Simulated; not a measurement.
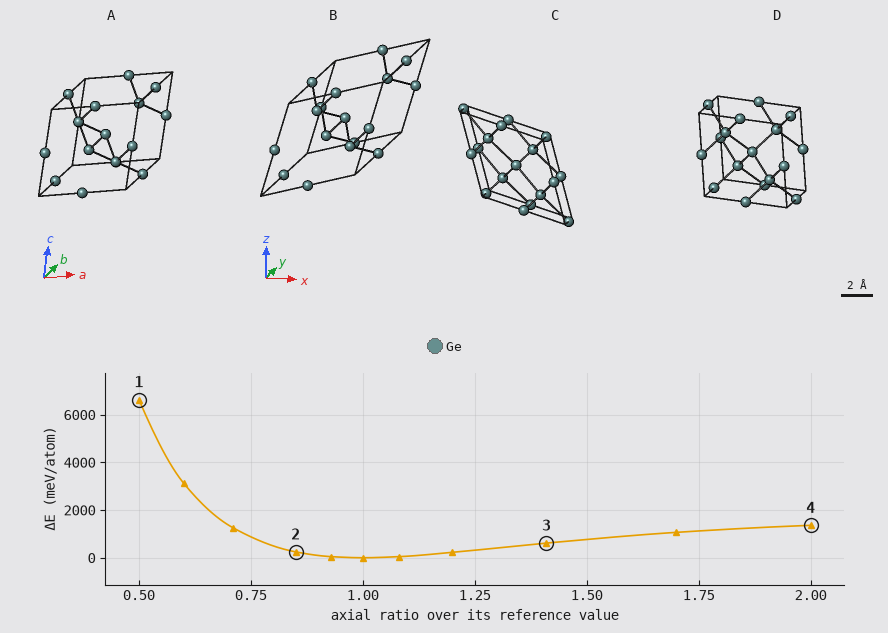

Energy scan for solid Ge (Fd-3m), in which the ratio of the cell's length along [111] to its lengths across, counted as 1 for the reference, is changed at fixed volume (a trigonal path), with the atoms kept at their fractional coordinates. x, y and z are the Cartesian axes of the input. The frames are shuffled; the numbered points of the plot belong to them. The picture is a ball-and-stick view of the conventional cell (4 times the calculation's cell), seen slightly off an axis. Lengths and directions refer to the drawn axes.

All numbers below come from an electronic-structure code, DFT PBE, scalar-relativistic, plane waves, PAW. Set-up: plane-wave cutoff 420 eV; k-point mesh 16 × 16 × 16; occupations gaussian; smearing width 0.15 eV; no spin polarisation. Energies (free energies at the smearing named) are counted from the cell as listed in its source, which wasn't relaxed.

> Match the frames to the points.

Point 1 is frame C (the relative ratio 0.50, 6633 meV/atom); 2 is frame D (the relative ratio 0.85, 246 meV/atom); 3 is frame A (the relative ratio 1.41, 616 meV/atom); 4 is frame B (the relative ratio 2.00, 1359 meV/atom). Of the computed points the lowest is at the relative ratio 1.00, 0 meV/atom. The end points stand at 6633 meV/atom (0.50) and 1359 meV/atom (2.00). The unrelaxed reference is under a pressure of 3.7 GPa. The distortion takes the space group from Fd-3m to R-3m. At the relative ratio 2.00 the cell of the drawing goes a 5.658 → 6.350 Å, b 5.658 → 6.350 Å, c 5.658 → 6.350 Å, α 90.0° → 60.0°, β 90.0° → 60.0°, γ 90.0° → 60.0°.

Cost: 11 of the runs behind this (PBE single point; inputs of 2 atoms) took 5.2 to 20 s of wall time each (median 15 s), on one thread of AMD EPYC 7R43 (Zen 3). Launch command: `dft run input.yaml --threads 1 --pin off --max-ram 2560MiB --backend cpu --events-out ev --progress --plain --runs-dir out`. The hosts were shared with other jobs. The program was a development build.
